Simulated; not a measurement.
Geometry relaxation, with input and output: Al15CdO24 (part 1 of 3)

Al15CdO24 (defect cell, 40 atoms in the cell), computed with DFT PBEsol, scalar-relativistic, plane waves, PAW, spin-polarised.

The structure derives from a Materials Project entry. It belongs to a series of runs on one base structure; here: Cd_Al, charge +0, atoms relaxed at the host's cell.

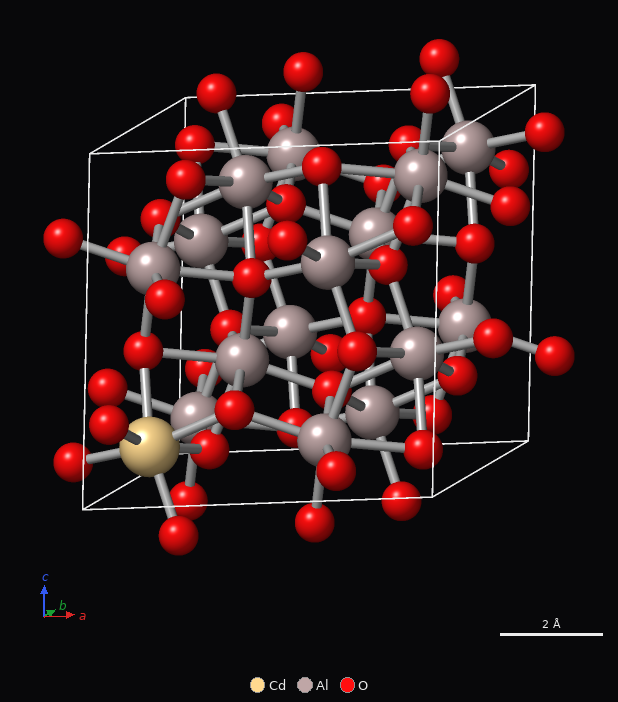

The starting structure (ball-and-stick view of the cell of the calculation, seen slightly off an axis; bonded neighbours outside the cell are drawn too). An atom can appear more than once, as a periodic image.

### Summary

```csv
quantity,value
outcome,converged
electrons treated,209
free energy,−29566.7665 eV
Fermi energy,8.757 eV
gap on the k-point mesh,0.01 eV
net moment of the cell,1.00 μB
integrated absolute moment,1.08 μB
final volume,342.49 Å³
largest force (length of the vector) at the end,0.022 eV/Å
hardware,"8 threads of Arm Neoverse V2, 24 GiB of memory available, shared host"
wall time,29 s (CPU time 3.6 min)
peak memory,1 GiB
```

### The input
```yaml
crystal:
  lattice:
    - [-4.7738611996, -2.7561900487, 4.3382850848]
    - [4.7738611996, -2.7561900487, 4.3382850848]
    - [0.0, 5.5123800973, 4.3382850848]
  atoms:
    - { symbol: Cd, position: [0.1479209713, 0.1479209713, 0.1479209713], spin: 0.143 }
    - { symbol: Al, position: [0.6479209713, 0.6479209713, 0.1479209713] }
    - { symbol: Al, position: [0.6479209713, 0.1479209713, 0.6479209713] }
    - { symbol: Al, position: [0.1479209713, 0.6479209713, 0.6479209713] }
    - { symbol: Al, position: [0.3520790287, 0.3520790287, 0.3520790287] }
    - { symbol: Al, position: [0.8520790287, 0.8520790287, 0.3520790287] }
    - { symbol: Al, position: [0.8520790287, 0.3520790287, 0.8520790287] }
    - { symbol: Al, position: [0.3520790287, 0.8520790287, 0.8520790287] }
    - { symbol: Al, position: [0.6479209713, 0.6479209713, 0.6479209713] }
    - { symbol: Al, position: [0.1479209713, 0.1479209713, 0.6479209713] }
    - { symbol: Al, position: [0.1479209713, 0.6479209713, 0.1479209713] }
    - { symbol: Al, position: [0.6479209713, 0.1479209713, 0.1479209713] }
    - { symbol: Al, position: [0.8520790287, 0.8520790287, 0.8520790287] }
    - { symbol: Al, position: [0.3520790287, 0.3520790287, 0.8520790287] }
    - { symbol: Al, position: [0.3520790287, 0.8520790287, 0.3520790287] }
    - { symbol: Al, position: [0.8520790287, 0.3520790287, 0.3520790287] }
    - { symbol: O, position: [0.4029299275, 0.5970700725, 0.75] }
    - { symbol: O, position: [0.9029299275, 0.0970700725, 0.75] }
    - { symbol: O, position: [0.9029299275, 0.5970700725, 0.25] }
    - { symbol: O, position: [0.4029299275, 0.0970700725, 0.25], spin: 0.143 }
    - { symbol: O, position: [0.4029299275, 0.25, 0.5970700725] }
    - { symbol: O, position: [0.9029299275, 0.75, 0.5970700725] }
    - { symbol: O, position: [0.9029299275, 0.25, 0.0970700725], spin: 0.143 }
    - { symbol: O, position: [0.4029299275, 0.75, 0.0970700725] }
    - { symbol: O, position: [0.5970700725, 0.75, 0.4029299275] }
    - { symbol: O, position: [0.0970700725, 0.25, 0.4029299275], spin: 0.143 }
    - { symbol: O, position: [0.0970700725, 0.75, 0.9029299275] }
    - { symbol: O, position: [0.5970700725, 0.25, 0.9029299275] }
    - { symbol: O, position: [0.75, 0.4029299275, 0.5970700725] }
    - { symbol: O, position: [0.25, 0.9029299275, 0.5970700725] }
    - { symbol: O, position: [0.25, 0.4029299275, 0.0970700725], spin: 0.143 }
    - { symbol: O, position: [0.75, 0.9029299275, 0.0970700725] }
    - { symbol: O, position: [0.25, 0.5970700725, 0.4029299275] }
    - { symbol: O, position: [0.75, 0.0970700725, 0.4029299275] }
    - { symbol: O, position: [0.75, 0.5970700725, 0.9029299275] }
    - { symbol: O, position: [0.25, 0.0970700725, 0.9029299275], spin: 0.143 }
    - { symbol: O, position: [0.5970700725, 0.4029299275, 0.25] }
    - { symbol: O, position: [0.0970700725, 0.9029299275, 0.25], spin: 0.143 }
    - { symbol: O, position: [0.0970700725, 0.4029299275, 0.75] }
    - { symbol: O, position: [0.5970700725, 0.9029299275, 0.75] }
  host:
    lattice:
      - [2.3869305998, 1.3780950243, 4.3382850848]
      - [-2.3869305998, 1.3780950243, 4.3382850848]
      - [0.0, -2.7561900487, 4.3382850848]
    atoms:
      - { symbol: Al, position: [0.1479209713, 0.1479209713, 0.1479209713] }
      - { symbol: Al, position: [0.3520790287, 0.3520790287, 0.3520790287] }
      - { symbol: Al, position: [0.6479209713, 0.6479209713, 0.6479209713] }
      - { symbol: Al, position: [0.8520790287, 0.8520790287, 0.8520790287] }
      - { symbol: O, position: [0.944140145, 0.555859855, 0.25] }
      - { symbol: O, position: [0.444140145, 0.75, 0.055859855] }
      - { symbol: O, position: [0.555859855, 0.25, 0.944140145] }
      - { symbol: O, position: [0.25, 0.944140145, 0.555859855] }
      - { symbol: O, position: [0.75, 0.055859855, 0.444140145] }
      - { symbol: O, position: [0.055859855, 0.444140145, 0.75] }
basis:
  ecutwfc: 420
  xc_grid: 2
kpoints:
  mp_grid: { grid: [2, 2, 2], shift: [0.5, 0.5, 0.5] }
hamiltonian:
  xc: pbesol
scf:
  occupations: { method: gaussian, width: 0.02 }
  lower_state_search: "off"
output:
  forces: true
  stress: false
  eigenvalues: true
  populations: true
  charged_corrections:
    defect_position: [0.14792097, 0.14792097, 0.14792097]
    epsilon: [[9.717, 0.0, 0.0], [0.0, 9.717, 0.0], [0.0, 0.0, 11.8055]]
  write_density: true
  write_potential: true
  elf: true
  volumetric_format: npy
magnetization:
  spin_polarized: true
relax:
  adjacent_minimum: "off"
  f_tol: 0.03
  max_steps: 40
```

Launch command:
```bash
dft run input.yaml --threads 8 --pin off --max-ram 16384MiB --backend cpu --events-out ev --progress --plain --runs-dir out
```

### What the program printed
```
Engine: dft, aarch64-unknown-linux-gnu
Pseudopotentials: kind: paw
Pseudopotential: Cd, paw, valence charge 20, recommended cutoff 420 eV (normal), Cd.paw
Pseudopotential: Al, paw, valence charge 3, recommended cutoff 420 eV (normal), Al.paw
Pseudopotential: O, paw, valence charge 6, recommended cutoff 420 eV (normal), O.paw
Functional definition: PBEsol
  exchange = pbesol_x
  correlation = pbesol_c
Crystal: 40 atoms, lattice volume = 342.490 Å³
Basis set: ecut = 420 eV, 6681 PW (Γ), exchange–correlation on 96×96×96 points (8 copies of the dense FFT grid, shifted against one another)
Bands: 146, of which v1, the nominal top of the filled ones, is band 105 counted from 1 (104 counted from 0)
Symmetry: 3 space group operations
Space group: R3 (ITA 146), of the structure as read, at distance tolerance 7.0e-5 Å
Magnetic group: BNS 146.10 (UNI 1240), of the structure as read, at distance tolerance 7.0e-5 Å
k-points: 2 of 8 (time reversal used)
Non-local potential: Cd, projectors of the file, l = 0: 3, l = 1: 2, l = 2: 2, l = 3: 1
Non-local potential: Al, projectors of the file, l = 0: 2, l = 1: 2, l = 2: 1
Non-local potential: O, projectors of the file, l = 0: 2, l = 1: 2, l = 2: 1
PAW form: soft (Blöchl's): semilocal exchange-correlation on the pseudo side does not see the compensation charge
PAW frozen core: Cd, regenerated for the run's functional, and the local potential with it (the file was generated under x = pbe(κ = 0.804, μ = 0.2195149727645171), c = pbe(β = 0.06672455060314922))
PAW frozen core: Al, regenerated for the run's functional, and the local potential with it (the file was generated under x = pbe(κ = 0.804, μ = 0.2195149727645171), c = pbe(β = 0.06672455060314922))
PAW frozen core: O, regenerated for the run's functional, and the local potential with it (the file was generated under x = pbe(κ = 0.804, μ = 0.2195149727645171), c = pbe(β = 0.06672455060314922))
PAW one-centre angular grid: Cd, 590 points (default); XC on 64 Gauss nodes
PAW one-centre angular grid: Al, 110 points (default); XC on 64 Gauss nodes
PAW one-centre angular grid: O, 110 points (default); XC on 64 Gauss nodes
Initial density: superposition of atomic densities (chi_scale 0.1, normalization cell, long waves kept (reshape's long-wave potential 0.56 eV rms))
Starting moments: Σ|m| = 1.001 μB on 7 of 40 sites
Initial wavefunctions: pseudopotential atomic-orbital guess
Functional: x = pbesol(κ = 0.804, μ = 0.12345679012345678), c = pbesol(β = 0.046)
SCF iter   1: F=—  HF=-29583.181199 eV  |F-HF|=—  |Δ(HF+E_count)|=         —  Δρ=6.61e-2 (↑5.89e-2 ↓6.61e-2)  dr2=6.52e1  dr2_m=1.07e-1  M=0.073 μB ∫|m|=0.196 μB  β_m=0.30  ethr=3.10e-3  ⟨swp⟩=6.8  Hψ=2644  notcnv=0  defer=79
preconditioner: auto → Resta (q_TF=auto, 2.513 Å⁻¹)  ε∞=3.4  [insulator: Δε(μ)=0.062 eV  Ē_g=18.444 eV  σ=0.020 eV  W_gap=0.62  n_scr=86 (ndim 8)  ℏωp=28.4 eV  f_vac=0.000  D(μ)=38.23/eV (n_scr^D=504)  ε∞_Penn≈3.4]
spin=Collinear: Resta preconditioning applied to the charge; magnetization (m = ρ↑ − ρ↓) channel mixes plain (no charge-response kernel on spin).
SCF iter   2: F=—  HF=-29568.530455 eV  |F-HF|=—  |Δ(HF+E_count)|=    1.47e1  Δρ=3.25e-2 (↑3.25e-2 ↓3.09e-2)  dr2=1.67e1  dr2_m=5.57e-2  M=1.000 μB ∫|m|=1.023 μB  β_m=1.00  ethr=3.10e-3  ⟨swp⟩=2.5  Hψ=1130  notcnv=0  defer=140
preconditioner: auto → Kerker (q_TF=auto, 2.513 Å⁻¹)  [metal: Δε(μ)=0.006 eV  Ē_g=17.935 eV  σ=0.020 eV  W_gap=0.16  n_scr=86 (ndim 8)  ℏωp=28.4 eV  f_vac=0.000  D(μ)=37.42/eV (n_scr^D=492)]
spin=Collinear: Kerker preconditioning applied to the charge; magnetization (m = ρ↑ − ρ↓) channel mixes plain (no charge-response kernel on spin).
SCF iter   3: F=—  HF=-29564.004129 eV  |F-HF|=—  |Δ(HF+E_count)|=    4.53e0  Δρ=1.63e-2 (↑1.59e-2 ↓1.63e-2)  dr2=1.93e0  dr2_m=2.46e-2  M=1.000 μB ∫|m|=1.056 μB  β_m=1.00  ethr=3.10e-3  ⟨swp⟩=2.0  Hψ=1116  notcnv=0  defer=140
SCF iter   4: F=—  HF=-29563.713280 eV  |F-HF|=—  |Δ(HF+E_count)|=   2.91e-1  Δρ=9.89e-3 (↑9.61e-3 ↓9.89e-3)  dr2=6.16e-1  dr2_m=1.86e-3  M=1.000 μB ∫|m|=1.060 μB  β_m=0.30  ethr=9.25e-4  ⟨swp⟩=2.0  Hψ=696  notcnv=0  defer=140
SCF iter   5: F=—  HF=-29563.630309 eV  |F-HF|=—  |Δ(HF+E_count)|=   8.30e-2  Δρ=2.39e-3 (↑1.75e-3 ↓2.39e-3)  dr2=4.12e-2  dr2_m=2.43e-3  M=1.000 μB ∫|m|=1.060 μB  β_m=0.30  ethr=2.95e-4  ⟨swp⟩=2.5  Hψ=886  notcnv=0  defer=140
SCF iter   6: F=—  HF=-29563.631719 eV  |F-HF|=—  |Δ(HF+E_count)|=   1.41e-3  Δρ=1.19e-3 (↑1.12e-3 ↓1.19e-3)  dr2=1.11e-2  dr2_m=1.01e-3  M=1.000 μB ∫|m|=1.060 μB  β_m=0.30  ethr=1.97e-5  ⟨swp⟩=2.5  Hψ=834  notcnv=0  defer=140
SCF iter   7: F=—  HF=-29563.635089 eV  |F-HF|=—  |Δ(HF+E_count)|=   3.37e-3  Δρ=7.62e-4 (↑7.62e-4 ↓5.65e-4)  dr2=4.63e-3  dr2_m=4.08e-4  M=1.000 μB ∫|m|=1.060 μB  β_m=0.30  ethr=5.33e-6  ⟨swp⟩=2.0  Hψ=940  notcnv=0  defer=140
Mixer restart at iter 7: flushing history
spin-set hold released at iteration 7 (site moments contracting): the magnetisation degrees of freedom join the quasi-Newton model from the next iteration; the mixer history was flushed
SCF iter   8: F=—  HF=-29563.636192 eV  |F-HF|=—  |Δ(HF+E_count)|=   1.10e-3  Δρ=5.42e-4 (↑5.42e-4 ↓4.30e-4)  dr2=3.00e-3  dr2_m=2.51e-4  M=1.000 μB ∫|m|=1.060 μB  β_m=0.65  ethr=2.22e-6  ⟨swp⟩=1.0  Hψ=444  notcnv=0  defer=140
SCF iter   9: F=—  HF=-29563.637484 eV  |F-HF|=—  |Δ(HF+E_count)|=   1.29e-3  Δρ=1.32e-4 (↑1.32e-4 ↓1.32e-4)  dr2=6.11e-4  dr2_m=3.50e-6  M=1.000 μB ∫|m|=1.061 μB  β_m=0.76  ethr=1.43e-6  ⟨swp⟩=2.2  Hψ=800  notcnv=0  defer=140
SCF iter  10: F=—  HF=-29563.637439 eV  |F-HF|=—  |Δ(HF+E_count)|=   4.41e-5  Δρ=5.78e-5 (↑5.78e-5 ↓5.46e-5)  dr2=1.56e-4  dr2_m=9.90e-7  M=1.000 μB ∫|m|=1.061 μB  β_m=0.88  ethr=2.93e-7  ⟨swp⟩=2.5  Hψ=748  notcnv=0  defer=140
SCF iter  11: F=-29563.637397 eV  HF=-29563.637411 eV  |F-HF|=1.32e-5  |Δ(HF+E_count)|=   2.90e-5  Δρ=2.18e-5 (↑2.18e-5 ↓2.01e-5)  dr2=1.63e-5  dr2_m=8.13e-8  M=1.000 μB ∫|m|=1.061 μB  ethr=1.08e-8  ⟨swp⟩=22.0  Hψ=6083  notcnv=0
SCF 1 converged in 11 iterations: F = -29563.637397 eV  dr2 = 1.63e-5
  greatest PAW one-centre occupation: 1.000 electrons in one spin orbital (limit 2), on the Cd atom at site 0 (counted from 0), in its partial waves of l = 1
relax step   1: F+E_penalty+E_count = -29563.63739729 eV  Δ(F+E_penalty+E_count) = +0.000e0 eV  max|allowed force component| = 6.089e0 eV/Å  Δτ_max = 0.0000 Å  (11 SCF iters, dr2 threshold 2.25e-5 eV, accepted)
Initial density: handed on by an earlier stage of this run
Starting moments: Σ|m| = 1.001 μB on 7 of 40 sites; this step starts from the density that it was given
Initial wavefunctions: those handed on with the density
iter 1 solved again at ethr=1.16e-4 eV; its pass at ethr=3.10e-3 eV (dr2=2.42e-1 eV) is discarded
SCF iter   1: F=—  HF=-29566.242043 eV  |F-HF|=—  |Δ(HF+E_count)|=         —  Δρ=6.86e-3 (↑4.66e-3 ↓6.86e-3)  dr2=2.47e-1  dr2_m=2.83e-2  M=1.000 μB ∫|m|=1.063 μB  β_m=0.30  ethr=1.16e-4  ⟨swp⟩=2.0  Hψ=2001  notcnv=0  defer=146
preconditioner: auto → Kerker (q_TF=auto, 2.513 Å⁻¹)  [metal: Δε(μ)=0.012 eV  Ē_g=17.366 eV  σ=0.020 eV  W_gap=0.31  n_scr=86 (ndim 8)  ℏωp=28.4 eV  f_vac=0.000  D(μ)=45.06/eV (n_scr^D=666)]
spin=Collinear: Kerker preconditioning applied to the charge; magnetization (m = ρ↑ − ρ↓) channel mixes plain (no charge-response kernel on spin).
SCF iter   2: F=—  HF=-29566.207231 eV  |F-HF|=—  |Δ(HF+E_count)|=   3.48e-2  Δρ=4.75e-3 (↑3.37e-3 ↓4.75e-3)  dr2=1.31e-1  dr2_m=1.43e-2  M=1.000 μB ∫|m|=1.065 μB  β_m=0.65  ethr=1.16e-4  ⟨swp⟩=2.0  Hψ=452  notcnv=0  defer=146
SCF iter   3: F=—  HF=-29566.170618 eV  |F-HF|=—  |Δ(HF+E_count)|=   3.66e-2  Δρ=5.75e-4 (↑5.75e-4 ↓5.73e-4)  dr2=5.20e-3  dr2_m=5.01e-5  M=1.000 μB ∫|m|=1.071 μB  β_m=0.72  ethr=6.28e-5  ⟨swp⟩=3.0  Hψ=858  notcnv=0  defer=146
SCF iter   4: F=—  HF=-29566.169433 eV  |F-HF|=—  |Δ(HF+E_count)|=   1.19e-3  Δρ=3.00e-4 (↑2.15e-4 ↓3.00e-4)  dr2=1.02e-3  dr2_m=2.13e-5  M=1.000 μB ∫|m|=1.073 μB  β_m=0.82  ethr=2.49e-6  ⟨swp⟩=3.0  Hψ=957  notcnv=0  defer=146
SCF iter   5: F=—  HF=-29566.169205 eV  |F-HF|=—  |Δ(HF+E_count)|=   2.28e-4  Δρ=1.33e-4 (↑1.19e-4 ↓1.33e-4)  dr2=2.82e-4  dr2_m=1.32e-6  M=1.000 μB ∫|m|=1.073 μB  β_m=0.77  ethr=4.90e-7  ⟨swp⟩=2.0  Hψ=786  notcnv=0  defer=146
iter 6 did not close the SCF: its close was put off for a magnetic moment that had not settled (scf_convergence_deferred on its scf_iter line)
SCF iter   6: F=-29566.169123 eV  HF=-29566.169151 eV  |F-HF|=2.81e-5  |Δ(HF+E_count)|=   5.37e-5  Δρ=5.32e-5 (↑4.68e-5 ↓5.32e-5)  dr2=4.67e-5  dr2_m=6.92e-7  M=1.000 μB ∫|m|=1.074 μB  β_m=0.89  ethr=4.78e-8  ⟨swp⟩=20.2  Hψ=5774  notcnv=0
SCF iter   7: F=-29566.169137 eV  HF=-29566.169141 eV  |F-HF|=3.47e-6  |Δ(HF+E_count)|=   1.04e-5  Δρ=1.78e-5 (↑1.75e-5 ↓1.78e-5)  dr2=5.52e-6  dr2_m=1.09e-8  M=1.000 μB ∫|m|=1.073 μB  ethr=2.24e-8  ⟨swp⟩=11.0  Hψ=4108  notcnv=0
SCF 2 converged in 7 iterations: F = -29566.169137 eV  dr2 = 5.52e-6
[... from here on the iterations of each SCF are left out, up to the last one ...]
relax step   2: F+E_penalty+E_count = -29566.16913742 eV  Δ(F+E_penalty+E_count) = -2.532e0 eV  max|allowed force component| = 1.957e0 eV/Å  Δτ_max = 0.1360 Å  (7 SCF iters, dr2 threshold 1.00e-4 eV, accepted)
preconditioner: auto → Kerker (q_TF=auto, 2.513 Å⁻¹)  [metal: Δε(μ)=0.010 eV  Ē_g=17.383 eV  σ=0.020 eV  W_gap=0.26  n_scr=86 (ndim 8)  ℏωp=28.4 eV  f_vac=0.000  D(μ)=38.27/eV (n_scr^D=504)]
spin=Collinear: Kerker preconditioning applied to the charge; magnetization (m = ρ↑ − ρ↓) channel mixes plain (no charge-response kernel on spin).
preconditioner: auto → Resta (q_TF=auto, 2.513 Å⁻¹)  ε∞=3.7  [insulator: Δε(μ)=0.026 eV  Ē_g=17.356 eV  σ=0.020 eV  W_gap=0.56  n_scr=86 (ndim 8)  ℏωp=28.4 eV  f_vac=0.000  D(μ)=32.68/eV (n_scr^D=424)  ε∞_Penn≈3.7]
spin=Collinear: Resta preconditioning applied to the charge; magnetization (m = ρ↑ − ρ↓) channel mixes plain (no charge-response kernel on spin).
SCF 3 converged in 8 iterations: F = -29566.654677 eV  dr2 = 2.02e-6
relax step   3: F+E_penalty+E_count = -29566.65467655 eV  Δ(F+E_penalty+E_count) = -4.855e-1 eV  max|allowed force component| = 4.934e-1 eV/Å  Δτ_max = 0.2000 Å  (8 SCF iters, dr2 threshold 1.00e-4 eV, accepted)
preconditioner: auto → Kerker (q_TF=auto, 2.513 Å⁻¹)  [metal: Δε(μ)=0.017 eV  Ē_g=17.375 eV  σ=0.020 eV  W_gap=0.41  n_scr=86 (ndim 8)  ℏωp=28.4 eV  f_vac=0.000  D(μ)=20.26/eV (n_scr^D=202)]
spin=Collinear: Kerker preconditioning applied to the charge; magnetization (m = ρ↑ − ρ↓) channel mixes plain (no charge-response kernel on spin).
SCF 4 converged in 8 iterations: F = -29566.764282 eV  dr2 = 5.41e-6
relax step   4: F+E_penalty+E_count = -29566.76428240 eV  Δ(F+E_penalty+E_count) = -1.096e-1 eV  max|allowed force component| = 7.187e-2 eV/Å  Δτ_max = 0.0556 Å  (8 SCF iters, dr2 threshold 1.55e-5 eV, accepted)
SCF iter   1: F=—  HF=-29566.767158 eV  |F-HF|=—  |Δ(HF+E_count)|=         —  Δρ=4.21e-4 (↑3.46e-4 ↓4.21e-4)  dr2=1.57e-3  dr2_m=4.79e-5  M=1.000 μB ∫|m|=1.076 μB  β_m=0.30  ethr=1.06e-5  ⟨swp⟩=2.0  Hψ=1122  notcnv=0  defer=146
preconditioner: auto → Kerker (q_TF=auto, 2.513 Å⁻¹)  [metal: Δε(μ)=0.015 eV  Ē_g=17.360 eV  σ=0.020 eV  W_gap=0.37  n_scr=86 (ndim 8)  ℏωp=28.4 eV  f_vac=0.000  D(μ)=21.87/eV (n_scr^D=226)]
spin=Collinear: Kerker preconditioning applied to the charge; magnetization (m = ρ↑ − ρ↓) channel mixes plain (no charge-response kernel on spin).
SCF iter   2: F=—  HF=-29566.766909 eV  |F-HF|=—  |Δ(HF+E_count)|=   2.48e-4  Δρ=2.64e-4 (↑2.41e-4 ↓2.64e-4)  dr2=7.75e-4  dr2_m=1.75e-5  M=1.000 μB ∫|m|=1.076 μB  β_m=0.57  ethr=7.51e-7  ⟨swp⟩=1.5  Hψ=674  notcnv=0  defer=146
SCF iter   3: F=—  HF=-29566.766683 eV  |F-HF|=—  |Δ(HF+E_count)|=   2.26e-4  Δρ=8.61e-5 (↑5.53e-5 ↓8.61e-5)  dr2=7.81e-5  dr2_m=3.33e-6  M=1.000 μB ∫|m|=1.076 μB  β_m=0.59  ethr=3.71e-7  ⟨swp⟩=2.0  Hψ=852  notcnv=0  defer=146
SCF iter   4: F=—  HF=-29566.766509 eV  |F-HF|=—  |Δ(HF+E_count)|=   1.74e-4  Δρ=3.07e-5 (↑3.07e-5 ↓2.92e-5)  dr2=1.96e-5  dr2_m=1.59e-7  M=1.000 μB ∫|m|=1.076 μB  β_m=0.80  ethr=3.74e-8  ⟨swp⟩=2.0  Hψ=744  notcnv=0  defer=146
SCF iter   5: F=—  HF=-29566.766505 eV  |F-HF|=—  |Δ(HF+E_count)|=   4.79e-6  Δρ=1.02e-5 (↑9.78e-6 ↓1.02e-5)  dr2=3.47e-6  dr2_m=5.77e-9  M=1.000 μB ∫|m|=1.076 μB  β_m=0.86  ethr=9.39e-9  ⟨swp⟩=2.0  Hψ=847  notcnv=0  defer=146
SCF iter   6: F=—  HF=-29566.766504 eV  |F-HF|=—  |Δ(HF+E_count)|=   6.03e-7  Δρ=7.59e-6 (↑6.14e-6 ↓7.59e-6)  dr2=9.28e-7  dr2_m=9.15e-9  M=1.000 μB ∫|m|=1.076 μB  β_m=0.91  ethr=1.66e-9  ⟨swp⟩=2.2  Hψ=735  notcnv=0  defer=146
SCF iter   7: F=—  HF=-29566.766504 eV  |F-HF|=—  |Δ(HF+E_count)|=   2.51e-7  Δρ=3.03e-6 (↑2.54e-6 ↓3.03e-6)  dr2=1.73e-7  dr2_m=1.23e-9  M=1.000 μB ∫|m|=1.076 μB  β_m=0.95  ethr=4.44e-10  ⟨swp⟩=2.0  Hψ=765  notcnv=0  defer=146
SCF iter   8: F=-29566.766504 eV  HF=-29566.766504 eV  |F-HF|=3.20e-8  |Δ(HF+E_count)|=   3.64e-8  Δρ=1.42e-6 (↑1.28e-6 ↓1.42e-6)  dr2=3.75e-8  dr2_m=9.41e-11  M=1.000 μB ∫|m|=1.076 μB  ethr=4.78e-11  ⟨swp⟩=16.2  Hψ=4025  notcnv=0
SCF 5 converged in 8 iterations: F = -29566.766504 eV  dr2 = 3.75e-8
relax step   5: F+E_penalty+E_count = -29566.76650365 eV  Δ(F+E_penalty+E_count) = -2.221e-3 eV  max|allowed force component| = 2.140e-2 eV/Å  Δτ_max = 0.0054 Å  (8 SCF iters, accepted)
```

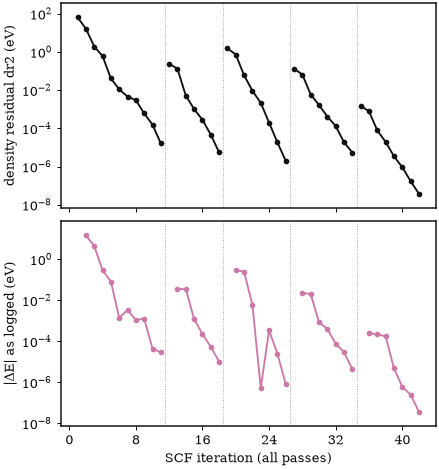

Convergence of the self-consistent field: density residual dr2 and size of the energy change against the SCF iteration. The dotted lines part the SCF passes of the relaxation: geometry steps, rejected trials and re-solves on a re-selected basis. The 5 passes take 7 to 11 iterations each, 42 in all.
